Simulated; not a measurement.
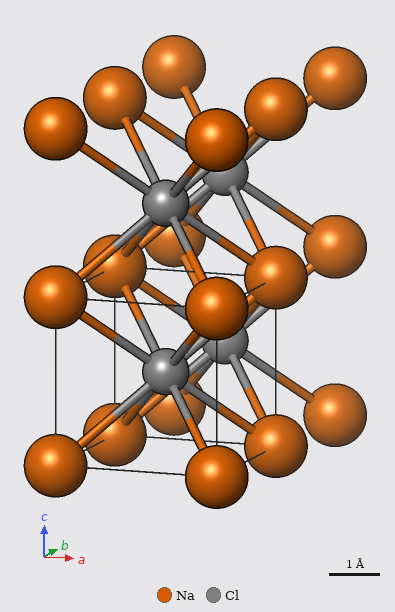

Reference structure: a symmetric starting cell of NaCl. A ball-and-stick model of the cell of the calculation, repeated 1 × 2 × 2 with one cell outlined, seen slightly off an axis.

These are results of DFT PBEsol, scalar-relativistic, plane waves, PAW, not measurements. Settings: plane-wave cutoff 420 eV; k-point mesh 6 × 6 × 6; occupations gaussian; smearing width 0.02 eV; no spin polarisation.

Change: All lengths are scaled by +1.5 % (volume +4.6 %), the atoms keeping their fractional coordinates. No relaxation follows. The starting cell wasn't computed here and needn't be at equilibrium, so the pressure needn't be due to the change alone.

> What is the effect?

The pressure is −2.1 GPa (not all of it need come from the change, since the unchanged cell can be under pressure at this level too). All forces vanish by symmetry. Near-neighbour distances before and after: Cl–Na 3.033 → 3.079 Å. The space group stays Pm-3m (No. 221).

The changed structure in the same view:

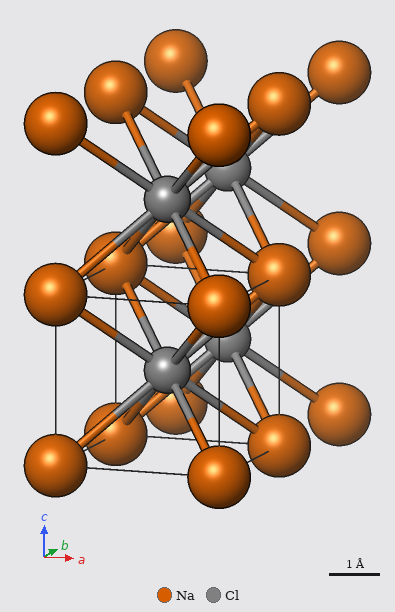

Cost: the PBEsol single point behind this (2 atoms in its input) took 3.2 s of wall time on one thread (processor not recorded). Command: `dft run input.yaml --threads 1 --pin off --max-ram 1331MiB --backend cpu --events-out ev --progress --plain --runs-dir out`. The program was a development build.
